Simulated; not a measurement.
Given this structure:

```cif
data_structure
_symmetry_space_group_name_H-M 'I m -3 m'
_symmetry_Int_Tables_number 229
_cell_length_a 6.6562
_cell_length_b 6.6562
_cell_length_c 6.6562
_cell_angle_alpha 90.000
_cell_angle_beta 90.000
_cell_angle_gamma 90.000
_cell_volume 294.91
loop_
_atom_site_label
_atom_site_type_symbol
_atom_site_symmetry_multiplicity
_atom_site_Wyckoff_symbol
_atom_site_fract_x
_atom_site_fract_y
_atom_site_fract_z
_atom_site_occupancy
Mo1 Mo 2 a 0.00000 0.00000 0.00000 1
F1 F 12 e 0.00000 0.00000 0.72297 1
```

Question: What does this file describe?

Answer: The material is MoF₆. Its lattice is body-centred cubic, its space group Im-3m (No. 229). Cell content 2 Mo, 12 F; Z = 2. The Mo atoms are each bonded to six F in an octahedral arrangement at 1.84 Å. The neighbours of F is one Mo at 1.84 Å. The bonds build separate MoF6 groups.

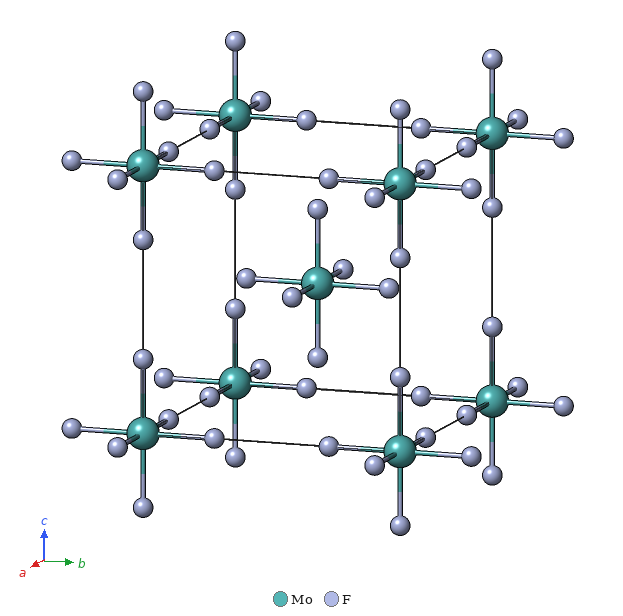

The figure gives a ball-and-stick picture of the atoms, viewed slightly off an axis. The conventional unit cell is outlined; an atom on or near a face, edge or corner is repeated at each equivalent position. Finite groups of bonded atoms are drawn whole. Colours: molybdenum teal, fluorine light blue.

The cell started as a structure listed in the Materials Project. The cell was then strained or its atoms displaced on purpose. The atoms were relaxed in a fixed cell with DFT PBE, scalar-relativistic, plane waves, PAW.

Run time: the PBE relaxation behind this (7 atoms in its input) took 16 s of wall time on one thread of Intel Xeon at 2.7 GHz, with a peak memory of 0.44 GiB. Command: `dft run input.yaml --threads 1 --pin off --max-ram 2560MiB --backend cpu --events-out ev --progress --plain --runs-dir out`. The host was shared with other jobs. The program was a development build.
